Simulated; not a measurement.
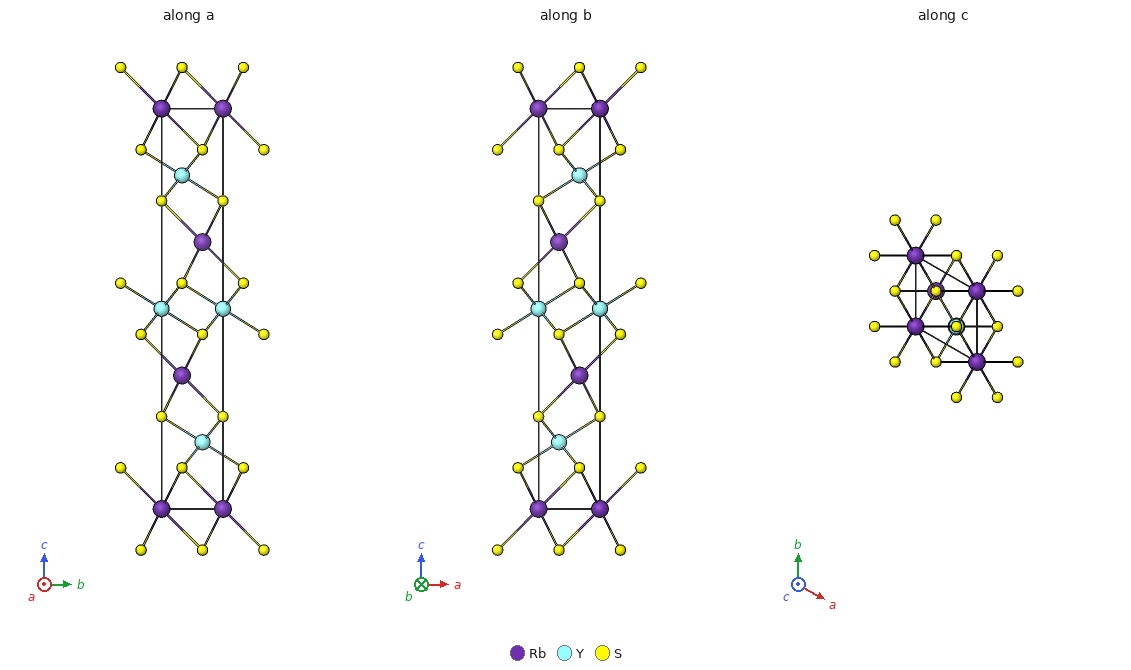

The figure gives a ball-and-stick picture of the atoms, viewed along the a axis, along the b axis and along the c axis. Atoms at the boundary of the conventional unit cell (the box) are drawn once for each face, edge or corner they touch. Some neighbours outside the box are added.

The composition is RbYS2.

What surrounds each Rb atom?

Answer. Six S.

What kind of network do the bonds form?

Answer. With all bonds counted the structure is a three-dimensional framework. Leaving out the bonds to Rb, what remains is YS2 layers parallel to (001).

Provenance: a measured structure from the Crystallography Open Database. The geometry was optimised with the program, DFT PBE, scalar-relativistic, plane waves, PAW.

Time and hardware: the PBE cell relaxation behind this (4 atoms in its input) took 16 s of wall time on 4 threads of Arm Neoverse V1, with a peak memory of 0.54 GiB. The host was shared with other jobs. The program was a development build.
